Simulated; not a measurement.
Run report: Cu₂O, single-point calculation

System: Cu₂O (42 atoms in the cell).
Method: DFT, r2SCAN, plane waves, PAW, Ueff = 6 eV on Cu d, no spin polarisation.

The structure derives from a Materials Project entry.

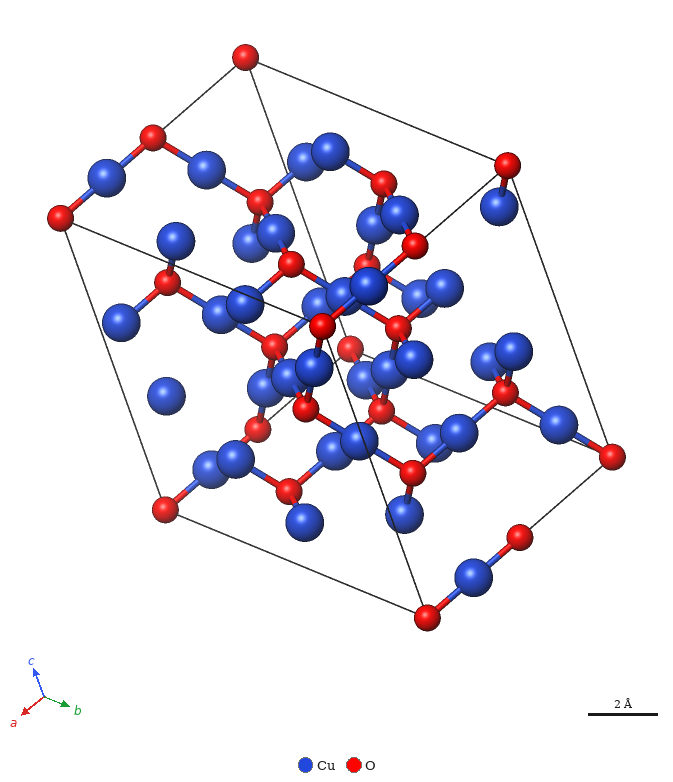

Fig. 1: The structure as given in the input (ball-and-stick view of the cell of the calculation, seen at an oblique angle).

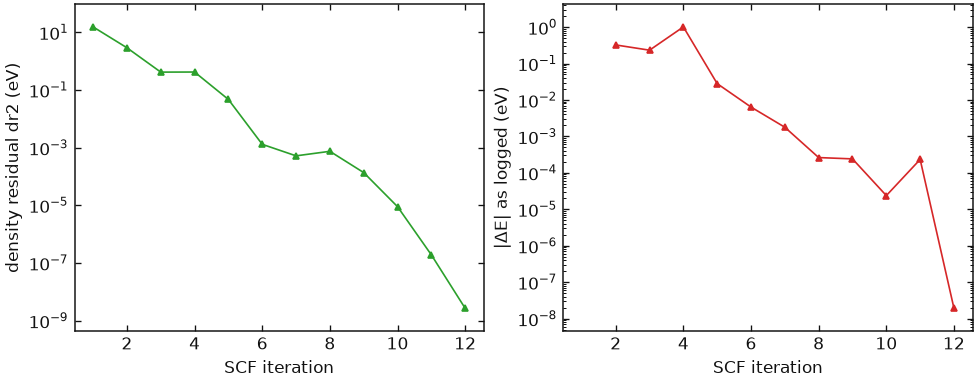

Fig. 2: Convergence of the self-consistent field: density residual dr2 and size of the energy change against the SCF iteration. The residual falls almost steadily, with no more than small rises.

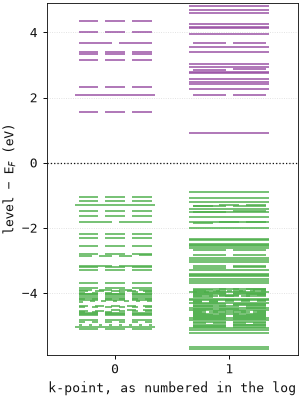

Fig. 3: Kohn–Sham levels near the Fermi level (dotted) at the few k-points that the log prints; levels within 0.02 eV of each other stand side by side. Among these points the highest filled and lowest empty levels are 1.80 eV apart, which is the gap on the mesh.

The input that produced these results follows, with the program's output.

**Input**
```yaml
crystal:
  lattice:
    - [4.2463294841, 4.2463294841, 4.2463294841]
    - [0.0, -8.4926589682, 4.2463294841]
    - [4.2463294841, 0.0, -8.4926589682]
  atoms:
    - { symbol: Cu, position: [0.3928571429, 0.0714285714, 0.8571428571] }
    - { symbol: Cu, position: [0.5357142857, 0.6428571429, 0.7142857143] }
    - { symbol: Cu, position: [0.8214285714, 0.7857142857, 0.4285714286] }
    - { symbol: Cu, position: [0.1071428571, 0.9285714286, 0.1428571429] }
    - { symbol: Cu, position: [0.6785714286, 0.2142857143, 0.5714285714] }
    - { symbol: Cu, position: [0.9642857143, 0.3571428571, 0.2857142857] }
    - { symbol: Cu, position: [0.25, 0.5, 0.0] }
    - { symbol: Cu, position: [0.5357142857, 0.1428571429, 0.2142857143] }
    - { symbol: Cu, position: [0.6785714286, 0.7142857143, 0.0714285714] }
    - { symbol: Cu, position: [0.9642857143, 0.8571428571, 0.7857142857] }
    - { symbol: Cu, position: [0.25, 0.0, 0.5] }
    - { symbol: Cu, position: [0.8214285714, 0.2857142857, 0.9285714286] }
    - { symbol: Cu, position: [0.1071428571, 0.4285714286, 0.6428571429] }
    - { symbol: Cu, position: [0.3928571429, 0.5714285714, 0.3571428571] }
    - { symbol: Cu, position: [0.3214285714, 0.7857142857, 0.9285714286] }
    - { symbol: Cu, position: [0.4642857143, 0.3571428571, 0.7857142857] }
    - { symbol: Cu, position: [0.75, 0.5, 0.5] }
    - { symbol: Cu, position: [0.0357142857, 0.6428571429, 0.2142857143] }
    - { symbol: Cu, position: [0.6071428571, 0.9285714286, 0.6428571429] }
    - { symbol: Cu, position: [0.8928571429, 0.0714285714, 0.3571428571] }
    - { symbol: Cu, position: [0.1785714286, 0.2142857143, 0.0714285714] }
    - { symbol: Cu, position: [0.75, 1.0, 1.0] }
    - { symbol: Cu, position: [0.8928571429, 0.5714285714, 0.8571428571] }
    - { symbol: Cu, position: [0.1785714286, 0.7142857143, 0.5714285714] }
    - { symbol: Cu, position: [0.4642857143, 0.8571428571, 0.2857142857] }
    - { symbol: Cu, position: [0.0357142857, 0.1428571429, 0.7142857143] }
    - { symbol: Cu, position: [0.3214285714, 0.2857142857, 0.4285714286] }
    - { symbol: Cu, position: [0.6071428571, 0.4285714286, 0.1428571429] }
    - { symbol: O, position: [0.5, 0.0, 0.0] }
    - { symbol: O, position: [0.6428571429, 0.5714285714, 0.8571428571] }
    - { symbol: O, position: [0.9285714286, 0.7142857143, 0.5714285714] }
    - { symbol: O, position: [0.2142857143, 0.8571428571, 0.2857142857] }
    - { symbol: O, position: [0.7857142857, 0.1428571429, 0.7142857143] }
    - { symbol: O, position: [0.0714285714, 0.2857142857, 0.4285714286] }
    - { symbol: O, position: [0.3571428571, 0.4285714286, 0.1428571429] }
    - { symbol: O, position: [0.1428571429, 0.5714285714, 0.8571428571] }
    - { symbol: O, position: [0.2857142857, 0.1428571429, 0.7142857143] }
    - { symbol: O, position: [0.5714285714, 0.2857142857, 0.4285714286] }
    - { symbol: O, position: [0.8571428571, 0.4285714286, 0.1428571429] }
    - { symbol: O, position: [0.4285714286, 0.7142857143, 0.5714285714] }
    - { symbol: O, position: [0.7142857143, 0.8571428571, 0.2857142857] }
    - { symbol: O, position: [1.0, 0.0, 0.0] }
basis:
  ecutwfc: 500
  xc_grid: 1
kpoints:
  mp_grid: { grid: [2, 2, 2], shift: [0.5, 0.5, 0.5] }
hamiltonian:
  xc: r2scan
  hubbard: { sites: [{ species: Cu, l: d, u_eff: 6.0 }], double_counting: fll }
scf:
  occupations: { method: gaussian, width: 0.01 }
output:
  forces: true
  eigenvalues: true
  stress: true
```

Launch command:
```bash
dft run input.yaml --threads 8 --pin off --max-ram 20480MiB --backend cpu --events-out ev --progress --plain --runs-dir out
```

**What the program printed**
```
Cu: projections on atomic orbitals take those of the free atom [Ne] 3s2 3p6 3d10 4s1, of charge +0.00 (hamiltonian.pseudopotentials.projection_atoms); the dataset's partial waves leave at most 2.0e-6 of an orbital's norm unspanned inside its sphere
O: projections on atomic orbitals take those of the free atom [He] 2s2 2p4, of charge +0.00 (hamiltonian.pseudopotentials.projection_atoms); the dataset's partial waves leave at most 1.9e-8 of an orbital's norm unspanned inside its sphere
Engine: dft, x86_64-unknown-linux-gnu
Pseudopotentials: kind: paw
Pseudopotential: Cu, paw, valence charge 19, recommended cutoff 500 eV (meta_gga), Cu.paw
Pseudopotential: O, paw, valence charge 6, recommended cutoff 500 eV (meta_gga), O.paw
Functional definition: r2SCAN
  parameter k0 = 0.174
  parameter k1 = 0.065
  parameter a1 = 4.9479
  exchange = r2scan_x(k0 = k0, k1 = k1, a1 = a1)
  correlation = r2scan_c
Crystal: 42 atoms, lattice volume = 535.968 Å³
Basis set: ecut = 500 eV, 13605 PW (Γ)
Bands: 370, of which v1, the nominal top of the filled ones, is band 308 counted from 1 (307 counted from 0)
Symmetry: 42 space group operations
Space group: Pn-3m (ITA 224), of the structure as read, at distance tolerance 8.1e-5 Å
k-points: 2 of 8
Non-local potential: Cu, projectors of the file, l = 0: 3, l = 1: 2, l = 2: 3, l = 3: 1
Non-local potential: O, projectors of the file, l = 0: 2, l = 1: 2, l = 2: 1
PAW form: soft (Blöchl's): semilocal exchange-correlation on the pseudo side does not see the compensation charge
PAW frozen core: Cu, regenerated for the run's functional (the file was generated under x = pbe(κ = 0.804, μ = 0.2195149727645171), c = pbe(β = 0.06672455060314922))
PAW frozen core: O, regenerated for the run's functional (the file was generated under x = pbe(κ = 0.804, μ = 0.2195149727645171), c = pbe(β = 0.06672455060314922))
PAW one-centre angular grid: Cu, 590 points (default); XC on 160 Gauss nodes
PAW one-centre angular grid: O, 302 points (default); XC on 160 Gauss nodes
Initial density: superposition of atomic densities (chi_scale 0.1, normalization cell, long waves of neutral atoms under a Hubbard term (reshape's long-wave potential 0.00 eV rms, cloud 1.98 Å wide))
Initial wavefunctions: pseudopotential atomic-orbital guess
Functional: x = r2scan, c = r2scan; τ floored in thin density (d = 2e-4 eV/Å³)
iter 1 solved again at ethr=2.48e-3 eV; its pass at ethr=3.10e-3 eV (dr2=1.53e1 eV) is discarded
SCF iter   1: F=—  HF=-193595.902157 eV  |F-HF|=—  |Δ(HF+E_count)|=         —  Δρ=6.72e-2  dr2=1.54e1  dr2_τ=1.77e-1  ethr=2.48e-3  ⟨swp⟩=1.5  Hψ=3238  notcnv=0
preconditioner: auto → Resta (q_TF=auto, 2.792 Å⁻¹)  ε∞=7.5  [insulator: Δε(μ)=1.758 eV  Ē_g=12.498 eV  σ=0.010 eV  W_gap=1.00  n_scr=194 (ndim 8)  ℏωp=31.8 eV  f_vac=0.002  D(μ)=0.00/eV (n_scr^D=0)  ε∞_Penn≈7.5]
SCF iter   2: F=—  HF=-193596.225655 eV  |F-HF|=—  |Δ(HF+E_count)|=   3.23e-1  Δρ=3.91e-2  dr2=2.91e0  dr2_τ=3.65e-1  ethr=2.48e-3  ⟨swp⟩=3.5  Hψ=1339  notcnv=0
SCF iter   3: F=—  HF=-193596.457677 eV  |F-HF|=—  |Δ(HF+E_count)|=   2.32e-1  Δρ=1.53e-2  dr2=4.16e-1  dr2_τ=2.32e-2  ethr=4.73e-4  ⟨swp⟩=2.5  Hψ=1231  notcnv=0  defer=110
SCF iter   4: F=—  HF=-193597.469634 eV  |F-HF|=—  |Δ(HF+E_count)|=    1.01e0  Δρ=1.32e-2  dr2=4.19e-1  dr2_τ=2.04e-2  ethr=6.75e-5  ⟨swp⟩=2.5  Hψ=1037  notcnv=0  defer=110
SCF iter   5: F=—  HF=-193597.497670 eV  |F-HF|=—  |Δ(HF+E_count)|=   2.80e-2  Δρ=3.45e-3  dr2=4.68e-2  dr2_τ=2.15e-3  ethr=6.75e-5  ⟨swp⟩=2.0  Hψ=1088  notcnv=0  defer=110
SCF iter   6: F=—  HF=-193597.491295 eV  |F-HF|=—  |Δ(HF+E_count)|=   6.37e-3  Δρ=6.63e-4  dr2=1.30e-3  dr2_τ=2.76e-5  ethr=7.60e-6  ⟨swp⟩=2.0  Hψ=1008  notcnv=0  defer=110
SCF iter   7: F=—  HF=-193597.493079 eV  |F-HF|=—  |Δ(HF+E_count)|=   1.78e-3  Δρ=3.60e-4  dr2=5.18e-4  dr2_τ=8.46e-6  ethr=2.12e-7  ⟨swp⟩=2.0  Hψ=1251  notcnv=0  defer=110
SCF iter   8: F=—  HF=-193597.493342 eV  |F-HF|=—  |Δ(HF+E_count)|=   2.62e-4  Δρ=4.84e-4  dr2=7.44e-4  dr2_τ=5.53e-6  ethr=8.41e-8  ⟨swp⟩=2.0  Hψ=1218  notcnv=0  defer=110
SCF iter   9: F=—  HF=-193597.493101 eV  |F-HF|=—  |Δ(HF+E_count)|=   2.41e-4  Δρ=2.05e-4  dr2=1.36e-4  dr2_τ=1.92e-6  ethr=8.41e-8  ⟨swp⟩=2.0  Hψ=944  notcnv=0  defer=110
SCF iter  10: F=—  HF=-193597.493125 eV  |F-HF|=—  |Δ(HF+E_count)|=   2.37e-5  Δρ=5.26e-5  dr2=8.94e-6  dr2_τ=1.07e-7  ethr=2.21e-8  ⟨swp⟩=2.0  Hψ=959  notcnv=0  defer=110
SCF iter  11: F=—  HF=-193597.493358 eV  |F-HF|=—  |Δ(HF+E_count)|=   2.33e-4  Δρ=7.82e-6  dr2=1.90e-7  dr2_τ=2.66e-9  ethr=1.45e-9  ⟨swp⟩=2.0  Hψ=988  notcnv=0  defer=110
SCF iter  12: F=-193597.493358 eV  HF=-193597.493358 eV  |F-HF|=5.06e-9  |Δ(HF+E_count)|=   1.91e-8  Δρ=8.51e-7  dr2=2.66e-9  dr2_τ=1.14e-10  ethr=1.62e-11  ⟨swp⟩=9.0  Hψ=3164  notcnv=0
SCF 1 converged in 12 iterations: F = -193597.493358 eV  dr2 = 2.66e-9
  greatest PAW one-centre occupation: 1.000 electrons in one spin orbital (limit 2), on the Cu atom at site 20 (counted from 0), in its partial waves of l = 0
SCF converged after 12 iterations
Free energy (F): -193597.493358 eV
Harris-Foulkes:  -193597.493358 eV  (|F-HF|=5.06e-9)
Internal energy: -193597.493358 eV  (E = F + TS)
E sigma→0 (E₀):  -193597.493358 eV
Fermi energy:    10.655282 eV
--- Per-component energies (eV) ---
  E_band       = -13986.448226
  E_kinetic    = 10867.890698
  E_local      = -138582.554221  (includes V_loc(G=0)·N_el)
  E_nonlocal   = 12081.297583
  E_hartree    = 60867.664741
  E_xc         = -3311.147586
  E_vxc        = -4866.816851  (∫ρ·V_xc dr)
  E_hubbard    = 17.873553  (on-site DFT+U / exact-exchange correction)
  E_vhub       = -784.535814  (the Hubbard potential's part of the band-sum identity)
  E_paw        = -49501.776617  (= ΣΔE_a)
  E_vpaw       = -14769.533034  (= ΣTr[D̂ρ^β])
  E_aug_tail   = 0.017761  (compensation charges beyond the density's cutoff)
  E_vtau       = 332.454417  (kinetic-family band-sum trace: ∫τ·v_τ [+ j·A + Jᵃ·Aᵃ] dr)
  E_ewald      = -86027.881073
  E_core_change = -8.878196  (= ΣΔE_core)
  E_smearing   = -0.000000  (= −TS)
  E_closure    = -0.000000  (closes the sum)
  Σ components = -193597.493358   (vs F -193597.493358, Δ=0.00e0)
--- Forces (eV/Å), atoms counted from 1 ---
  atom   1  Cu    -0.00000000     0.00000000     0.00000000
  atom   2  Cu    -0.00000000     0.00000000     0.00000000
  atom   3  Cu    -0.00000000    -0.00000000     0.00000000
  atom   4  Cu     0.00000000    -0.00000000    -0.00000000
  atom   5  Cu    -0.00000000    -0.00000000    -0.00000000
  atom   6  Cu     0.00000000     0.00000000    -0.00000000
  atom   7  Cu    -0.00000000    -0.00000000     0.00000000
  atom   8  Cu     0.00000000    -0.00000000    -0.00000000
  atom   9  Cu     0.00000000     0.00000000    -0.00000000
  atom  10  Cu     0.00000000     0.00000000     0.00000000
  atom  11  Cu     0.00000000     0.00000000     0.00000000
  atom  12  Cu     0.00000000     0.00000000    -0.00000000
  atom  13  Cu     0.00000000    -0.00000000    -0.00000000
  atom  14  Cu    -0.00000000     0.00000000     0.00000000
  atom  15  Cu     0.00000000    -0.00000000     0.00000000
  atom  16  Cu     0.00000000    -0.00000000     0.00000000
  atom  17  Cu     0.00000000     0.00000000    -0.00000000
  atom  18  Cu     0.00000000     0.00000000    -0.00000000
  atom  19  Cu     0.00000000     0.00000000    -0.00000000
  atom  20  Cu    -0.00000000    -0.00000000     0.00000000
  atom  21  Cu     0.00000000    -0.00000000    -0.00000000
  atom  22  Cu     0.00000000    -0.00000000    -0.00000000
  atom  23  Cu     0.00000000     0.00000000     0.00000000
  atom  24  Cu    -0.00000000    -0.00000000     0.00000000
  atom  25  Cu     0.00000000    -0.00000000     0.00000000
  atom  26  Cu     0.00000000    -0.00000000     0.00000000
  atom  27  Cu     0.00000000     0.00000000    -0.00000000
  atom  28  Cu    -0.00000000     0.00000000    -0.00000000
  atom  29  O      0.00063338     0.00063338     0.00063338
  atom  30  O      0.00063338     0.00063338     0.00063338
  atom  31  O      0.00063338     0.00063338     0.00063338
  atom  32  O      0.00063338     0.00063338     0.00063338
  atom  33  O      0.00063338     0.00063338     0.00063338
  atom  34  O      0.00063338     0.00063338     0.00063338
  atom  35  O      0.00063338     0.00063338     0.00063338
  atom  36  O     -0.00063338    -0.00063338    -0.00063338
  atom  37  O     -0.00063338    -0.00063338    -0.00063338
  atom  38  O     -0.00063338    -0.00063338    -0.00063338
  atom  39  O     -0.00063338    -0.00063338    -0.00063338
  atom  40  O     -0.00063338    -0.00063338    -0.00063338
  atom  41  O     -0.00063338    -0.00063338    -0.00063338
  atom  42  O     -0.00063338    -0.00063338    -0.00063338
  max |Σ_I F_I| component: 2.39e-18 eV/Å
--- Stress (GPa, compression-positive) ---
        3.834582      -0.002959      -0.002959
       -0.002959       3.834582      -0.002959
       -0.002959      -0.002959       3.834582
  P = ⅓ Tr σ = 3.8346 GPa (38.346 kbar)
--- Band table (eV) ---
  k-point 0: bands = ["-104.2364", "-104.2364", "-104.2364", "-104.2360", "-104.2355", "-104.2355", "-104.2355", "-104.2350", "-104.2350", "-104.2350", ... 160 levels left out ..., "5.5453", "5.6310", "5.6663", "5.6663", "5.6663", "5.6793", "5.6793", "5.6793", "5.6834", "5.6834", "5.7778", "5.7778", "5.7778", "5.7829", "5.7829", "5.7829", "5.8197", "5.8197", "5.8197", "5.9867", "5.9867", "5.9867", "6.0247", "6.0247", "6.0247", "6.0509", "6.0509", "6.0509", "6.0894",
      "6.0894", "6.0894", "6.1040", "6.1040", "6.1040", "6.1135", "6.1135", "6.1329", "6.1329", "6.1329", "6.2153", "6.2153", "6.2153", "6.2339", "6.2339", "6.2339", "6.2464", "6.2464", "6.2530", "6.2530", "6.2530", "6.3952", "6.3997", "6.4017", "6.4017", "6.4017", "6.4017", "6.4017", "6.4452", "6.4452", "6.4452", "6.4673", "6.4673", "6.4673", "6.4775", "6.4775", "6.4775", "6.5086", "6.5086", "6.5086",
      "6.5815", "6.5815", "6.5815", "6.6156", "6.6156", "6.6156", "6.6408", "6.6408", "6.6408", "6.6723", "6.6723", "6.6723", "6.6883", "6.6883", "6.6883", "6.7100", "6.7100", "6.7100", "6.7207", "6.7207", "6.7441", "6.7441", "6.7441", "6.7525", "6.8089", "6.8089", "6.8089", "6.9808", "6.9808", "6.9808", "7.3616", "7.3616", "7.3616", "7.4468", "7.4468", "7.4468", "7.4746", "7.4746", "7.8073", "7.8073",
      "7.8073", "7.8225", "7.8550", "7.8550", "7.8550", "8.0944", "8.0944", "8.0944", "8.3601", "8.3601", "8.3601", "8.4691", "8.4691", "8.4691", "8.8370", "8.8370", "9.0288", "9.0288", "9.0288", "9.1747", "9.1747", "9.1747", "9.3466", "9.4960", "9.4960", "9.4960", "9.5926", "9.5926", "9.5926", "12.2229", "12.2229", "12.2229", "12.7242", "12.9909", "12.9909", "12.9909", "13.8064", "13.8064", "13.8064", "14.0006",
      "14.0006", "14.0006", "14.0561", "14.0561", "14.0561", "14.3145", "14.3145", "14.6749", "14.6749", "14.6749", "15.0047", "15.0047", "15.0047", "16.0144", "16.8591", "16.8591", "16.8653", "16.8653", "16.8653", "17.0374", "17.0374", "17.0374", "17.1733", "17.1733", "17.1733", "18.1568", "18.1568", "18.1568", "19.0997", "19.0997", "19.0997", "19.1716", "19.1716", "19.1716", "19.8256", "19.8256", "19.8256", "20.2538", "20.2538", "20.2538",
      "21.1021", "21.1021", "21.1021", "21.2952", "21.2952", "21.4066", "21.4066", "21.4066", "21.9592", "21.9592", "21.9592"]
  k-point 1: bands = ["-104.2371", "-104.2359", "-104.2359", "-104.2358", "-104.2357", "-104.2357", "-104.2357", "-104.2356", "-104.2356", "-104.2352", ... 160 levels left out ..., "5.5836", "5.6297", "5.6310", "5.6605", "5.6672", "5.6835", "5.6836", "5.7326", "5.7352", "5.7358", "5.7385", "5.7761", "5.7795", "5.8242", "5.8499", "5.8583", "5.8878", "5.9082", "5.9100", "5.9416", "5.9567", "5.9800", "5.9915", "6.0087", "6.0174", "6.0198", "6.0345", "6.0509", "6.0514",
      "6.0537", "6.0679", "6.0704", "6.0788", "6.0808", "6.0859", "6.1009", "6.1133", "6.1134", "6.1141", "6.1395", "6.1661", "6.1830", "6.1844", "6.1868", "6.2460", "6.2462", "6.2602", "6.2732", "6.2781", "6.3192", "6.3268", "6.3500", "6.3838", "6.3947", "6.3997", "6.4015", "6.4015", "6.4247", "6.4262", "6.4313", "6.4364", "6.4386", "6.4517", "6.4800", "6.5369", "6.5541", "6.5559", "6.5711", "6.5730",
      "6.5790", "6.5824", "6.5905", "6.6019", "6.6124", "6.6165", "6.6237", "6.6246", "6.6453", "6.6628", "6.6762", "6.7027", "6.7049", "6.7082", "6.7179", "6.7207", "6.7209", "6.7209", "6.7239", "6.7246", "6.7353", "6.7415", "6.7522", "6.7678", "6.7681", "6.7932", "6.7945", "6.9768", "7.0288", "7.0825", "7.1729", "7.2127", "7.2507", "7.3586", "7.4321", "7.4451", "7.4751", "7.4752", "7.6063", "7.6667",
      "7.7446", "7.8192", "7.8225", "7.9826", "7.9885", "8.0286", "8.0891", "8.1248", "8.1599", "8.2786", "8.3022", "8.6619", "8.8193", "8.8367", "8.8370", "8.8453", "8.9859", "9.1286", "9.1554", "9.1692", "9.2390", "9.3157", "9.3331", "9.3420", "9.3467", "9.3495", "9.4616", "9.5712", "9.7577", "11.5529", "12.7175", "12.7242", "12.9154", "13.0618", "13.1312", "13.2111", "13.4219", "13.4514", "13.4985", "13.5185",
      "13.5905", "13.6974", "14.0632", "14.2173", "14.3145", "14.3145", "14.6164", "14.7879", "14.8169", "14.9194", "15.2472", "15.3509", "15.4695", "15.6697", "16.0147", "16.1383", "16.1620", "16.3994", "16.8589", "16.8591", "17.4234", "17.5952", "17.6658", "17.9589", "18.0491", "18.0516", "18.2928", "18.4251", "18.6422", "18.7235", "18.9562", "19.0401", "19.3692", "19.6338", "19.6761", "19.8448", "19.9497", "19.9890", "20.0019", "20.1749",
      "20.2159", "20.4374", "20.5431", "20.5746", "21.2950", "21.2952", "21.3637", "21.8823", "22.2494", "22.5813", "22.5858"]
Occupation matrices written to [file]
```

**Key numbers**

```tsv
quantity	value
outcome	converged
space group (tolerance 0.01 Å)	Pn-3m (224)
electrons treated	616
free energy	−193597.4934 eV
Fermi energy	10.655 eV
gap on the k-point mesh	1.80 eV
pressure	3.83 GPa
largest force (length of the vector)	0.001 eV/Å
hardware	8 threads of Intel Xeon (Granite Rapids), 32 GiB of memory available, shared host
wall time	11 s (CPU time 77 s)
peak memory	2.8 GiB
```

**Remarks**

Settings chosen away from the usual ones: basis.xc_grid set to 1 (from 3); hamiltonian.hubbard set to {"sites": [{"species": "Cu", "l": "d", "u_eff": 6.0}], "double_counting": "fll"}.
